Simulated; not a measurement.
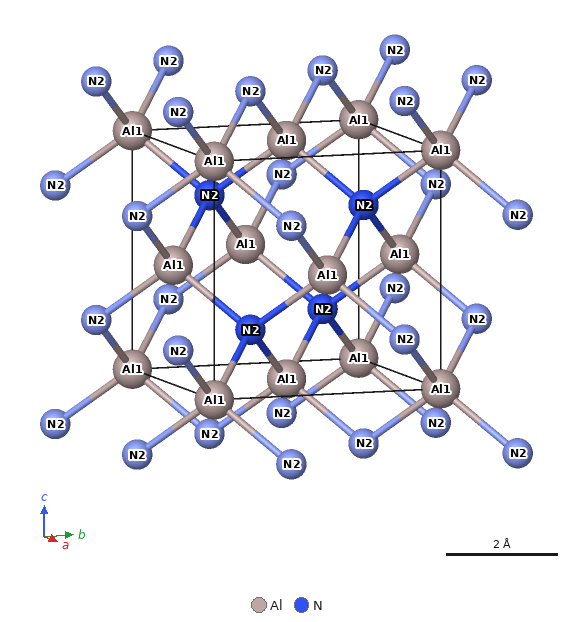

Fig. 1: The structure (ball-and-stick view of the cell 4 times as large as that of the calculation, set on its symmetry axes, seen slightly off an axis; neighbours outside the cell are drawn fainter; atoms are numbered from 1 in the order of the input).

# AlN: a changed input and its effect

System: AlN (F-43m, 2 atoms in the cell).
Method of run A: Kohn-Sham DFT of a periodic cell, BLYP, unnamed-code PAW, no spin polarisation (unnamed code).

The structure derives from a Materials Project entry. Text and figures count atoms from 1; the logs count them from 0 in places.

### The input, run A
```yaml
crystal:
  lattice:
    - [0.0, 2.169335443, 2.169335443]
    - [2.169335443, 0.0, 2.169335443]
    - [2.169335443, 2.169335443, 0.0]
  atoms:
    - { symbol: Al, position: [0.0, 0.0, 0.0] }
    - { symbol: "N", position: [0.25, 0.25, 0.25] }
hamiltonian:
  xc: blyp
  pseudopotentials: { kind: paw }
kpoints:
  mp_grid: { grid: [10, 10, 10] }
scf:
  occupations: { method: fermi_dirac, width: 0.05 }
output:
  forces: true
  stress: true
  eigenvalues: true
```

Command:
```bash
dft run input.yaml --threads 2 --pin off --max-ram 5120MiB --backend cpu --events-out ev --progress --plain --runs-dir out
```

Hardware: 2 threads of Arm Neoverse V2, 24 GiB of memory available, shared host.

### Output, shortened to warnings, some set-up lines, iterations and results (run A)
```
Basis set: ecut = 420 eV, 411 PW (Γ), exchange–correlation on 48×48×48 points (8 copies of the dense FFT grid, shifted against one another)
Symmetry: 24 space group operations
k-points: 47 of 1000 (time reversal used)
Initial density: superposition of atomic densities (neutral atoms: chi_scale 0, normalization atom), corrected by the library's trained network
[...]
SCF iter   1: F=—  HF=-929.064073 eV  |F-HF|=—  |Δ(HF+E_count)|=         —  Δρ=1.99e-2  dr2=7.37e-2  ethr=1.77e-3  ⟨swp⟩=4.7  Hψ=2744  notcnv=0
SCF iter   2: F=—  HF=-929.045119 eV  |F-HF|=—  |Δ(HF+E_count)|=   1.90e-2  Δρ=7.50e-3  dr2=1.03e-2  ethr=9.21e-4  ⟨swp⟩=2.8  Hψ=1103  notcnv=0
SCF iter   3: F=—  HF=-929.041961 eV  |F-HF|=—  |Δ(HF+E_count)|=   3.16e-3  Δρ=1.06e-3  dr2=1.99e-4  ethr=1.29e-4  ⟨swp⟩=2.4  Hψ=687  notcnv=0
SCF iter   4: F=—  HF=-929.041968 eV  |F-HF|=—  |Δ(HF+E_count)|=   7.37e-6  Δρ=8.50e-5  dr2=7.32e-7  ethr=2.48e-6  ⟨swp⟩=2.7  Hψ=577  notcnv=0
SCF iter   5: F=—  HF=-929.041970 eV  |F-HF|=—  |Δ(HF+E_count)|=   1.74e-6  Δρ=1.54e-5  dr2=2.72e-8  ethr=9.15e-9  ⟨swp⟩=2.7  Hψ=576  notcnv=0
SCF iter   6: F=-929.041970 eV  HF=-929.041970 eV  |F-HF|=1.07e-10  |Δ(HF+E_count)|=   6.78e-8  Δρ=6.23e-7  dr2=4.33e-11  ethr=3.40e-10  ⟨swp⟩=1.9  Hψ=1263  notcnv=0
SCF 1 converged in 6 iterations: F = -929.041970 eV  dr2 = 4.33e-11
SCF converged after 6 iterations
Free energy (F): -929.041970 eV
Harris-Foulkes:  -929.041970 eV  (|F-HF|=1.07e-10)
Internal energy: -929.041970 eV  (E = F + TS)
E sigma→0 (E₀):  -929.041970 eV
Fermi energy:    9.470556 eV
--- Per-component energies (eV) ---
  E_band       = 20.387159
  E_kinetic    = 161.529860
  E_local      = -224.486623  (includes V_loc(G=0)·N_el)
  E_nonlocal   = 56.949853
  E_hartree    = 78.469530
  E_xc         = -100.635681
  E_vxc        = -106.270787  (∫ρ·V_xc dr)
  E_paw        = -602.275723  (= ΣΔE_a)
  E_vpaw       = -24.274268  (= ΣTr[D̂ρ^β])
  E_aug_tail   = 0.000096  (compensation charges beyond the density's cutoff)
  E_ewald      = -298.607694
  E_core_change = 0.014411  (= ΣΔE_core)
  E_smearing   = -0.000000  (= −TS)
  E_closure    = 0.000000  (closes the sum)
  Σ components = -929.041970   (vs F -929.041970, Δ=0.00e0)
--- Forces (eV/Å), atoms counted from 1 ---
  atom   1  Al     0.00000000    -0.00000000     0.00000000
  atom   2  N     -0.00000000     0.00000000     0.00000000
  max |Σ_I F_I| component: 1.85e-16 eV/Å
--- Stress (GPa, compression-positive) ---
       12.273272       0.000000      -0.000000
        0.000000      12.273272       0.000000
       -0.000000       0.000000      12.273272
  P = ⅓ Tr σ = 12.2733 GPa (122.733 kbar)
```

For run B the input was changed thus:
```diff
-  xc: blyp
-  pseudopotentials: { kind: paw }
+  xc: pbe
+  pseudopotentials: { kind: paw, source: jth }
```

How does run B compare with run A?

The total energies belong to different models, so their difference says nothing on which is more stable or more accurate. The gap on the mesh goes from 3.70 to 3.31 eV. The pressure goes from 12.27 to 9.83 GPa. The functional changes from BLYP to PBE. The SCF takes 7 iterations against 6. The default cutoff goes from 420 to 1320 eV with the change. The plane waves at Γ go from 411 to 2229. The two runs start from different initial densities, which also moves the count.

### Output, shortened to warnings, some set-up lines, iterations and results (run B)
```
Warning: [file] the checks of this Al dataset prove no rule for summing its radial tables, as where they were carried onto another mesh than they were made on, and Gregory's rule is taken, under which a leading mesh point left out moves its sums only by what lay on the interval it spanned. That does not make them correct, and they differ from Quantum ESPRESSO's on this file; a re-export a …
Warning: [file] the checks of this N dataset prove no rule for summing its radial tables, as where they were carried onto another mesh than they were made on, and Gregory's rule is taken, under which a leading mesh point left out moves its sums only by what lay on the interval it spanned. That does not make them correct, and they differ from Quantum ESPRESSO's on this file; a re-export a fraction …
Basis set: ecut = 1320 eV, 2229 PW (Γ), exchange–correlation on 80×80×80 points (8 copies of the dense FFT grid, shifted against one another)
Symmetry: 24 space group operations
k-points: 47 of 1000 (time reversal used)
Initial density: superposition of atomic densities (chi_scale 0.1, normalization cell, long waves kept (reshape's long-wave potential 0.00 eV rms))
[...]
SCF iter   1: F=—  HF=-925.601900 eV  |F-HF|=—  |Δ(HF+E_count)|=         —  Δρ=1.49e-1  dr2=5.26e0  ethr=3.10e-3  ⟨swp⟩=8.0  Hψ=4054  notcnv=0
SCF iter   2: F=—  HF=-924.315721 eV  |F-HF|=—  |Δ(HF+E_count)|=    1.29e0  Δρ=7.76e-2  dr2=7.38e-1  ethr=3.10e-3  ⟨swp⟩=3.2  Hψ=1332  notcnv=0
SCF iter   3: F=—  HF=-924.120302 eV  |F-HF|=—  |Δ(HF+E_count)|=   1.95e-1  Δρ=2.20e-2  dr2=5.02e-2  ethr=3.10e-3  ⟨swp⟩=2.4  Hψ=920  notcnv=0
SCF iter   4: F=—  HF=-924.124026 eV  |F-HF|=—  |Δ(HF+E_count)|=   3.72e-3  Δρ=1.42e-3  dr2=1.32e-4  ethr=6.28e-4  ⟨swp⟩=2.1  Hψ=613  notcnv=0
SCF iter   5: F=—  HF=-924.124026 eV  |F-HF|=—  |Δ(HF+E_count)|=   2.96e-7  Δρ=3.10e-4  dr2=4.31e-6  ethr=1.65e-6  ⟨swp⟩=2.2  Hψ=565  notcnv=0
SCF iter   6: F=—  HF=-924.124022 eV  |F-HF|=—  |Δ(HF+E_count)|=   3.95e-6  Δρ=1.74e-5  dr2=2.34e-8  ethr=1.25e-9  ⟨swp⟩=5.6  Hψ=2583  notcnv=0
SCF iter   7: F=-924.124022 eV  HF=-924.124022 eV  |F-HF|=1.47e-9  |Δ(HF+E_count)|=   2.66e-8  Δρ=3.46e-6  dr2=8.03e-10  ethr=2.93e-10  ⟨swp⟩=2.7  Hψ=1372  notcnv=0
SCF 1 converged in 7 iterations: F = -924.124022 eV  dr2 = 8.03e-10
SCF converged after 7 iterations
Free energy (F): -924.124022 eV
Harris-Foulkes:  -924.124022 eV  (|F-HF|=1.47e-9)
Internal energy: -924.124022 eV  (E = F + TS)
E sigma→0 (E₀):  -924.124022 eV
Fermi energy:    8.886087 eV
--- Per-component energies (eV) ---
  E_band       = 16.679473
  E_kinetic    = 191.822815
  E_local      = -247.034011  (includes V_loc(G=0)·N_el)
  E_nonlocal   = 50.434998
  E_hartree    = 76.785328
  E_xc         = -105.668197
  E_vxc        = -120.647122  (∫ρ·V_xc dr)
  E_paw        = -591.857272  (= ΣΔE_a)
  E_vpaw       = -11.467890  (= ΣTr[D̂ρ^β])
  E_aug_tail   = 0.000010  (compensation charges beyond the density's cutoff)
  E_ewald      = -298.607694
  E_smearing   = -0.000000  (= −TS)
  E_closure    = -0.000000  (closes the sum)
  Σ components = -924.124022   (vs F -924.124022, Δ=0.00e0)
--- Forces (eV/Å), atoms counted from 1 ---
  atom   1  Al     0.00000000    -0.00000000     0.00000000
  atom   2  N     -0.00000000     0.00000000     0.00000000
  max |Σ_I F_I| component: 4.53e-16 eV/Å
--- Stress (GPa, compression-positive) ---
        9.833941       0.000000      -0.000000
       -0.000000       9.833941       0.000000
       -0.000000       0.000000       9.833941
  P = ⅓ Tr σ = 9.8339 GPa (98.339 kbar)
```

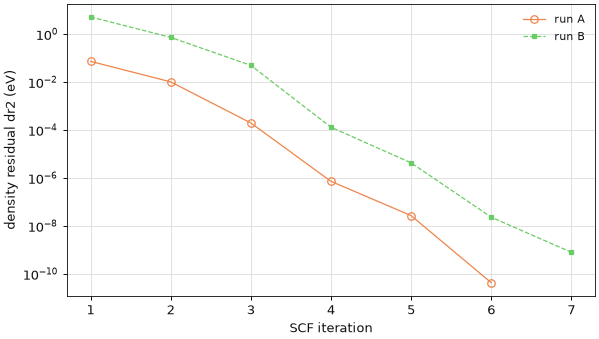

Fig. 2: Convergence of the two runs: density residual dr2 against the SCF iteration. Run A takes 6 iterations in all, and run B takes 7.

### The two runs side by side

| quantity | run A | run B |
| --- | --- | --- |
| outcome | converged | converged |
| free energy per atom (eV) | −464.5210 | −462.0620 |
| gap on the mesh (eV) | 3.70 | 3.31 |
| pressure (GPa) | 12.27 | 9.83 |
| largest force (eV/Å) | 0.000 | 0.000 |
| SCF iterations | 6 | 7 |
| irreducible k-points | 47 | 47 |
| plane waves at Γ | 411 | 2229 |
| wall time (shared host) | 0.54 s | 2 s |

For run A: Points of doubt noted for this run: forces on files of another functional. The cell is under a pressure of 12.3 GPa at this level, so it is not at its volume of zero pressure. For run B: The cell is under a pressure of 9.8 GPa at this level, so it is not at its volume of zero pressure.
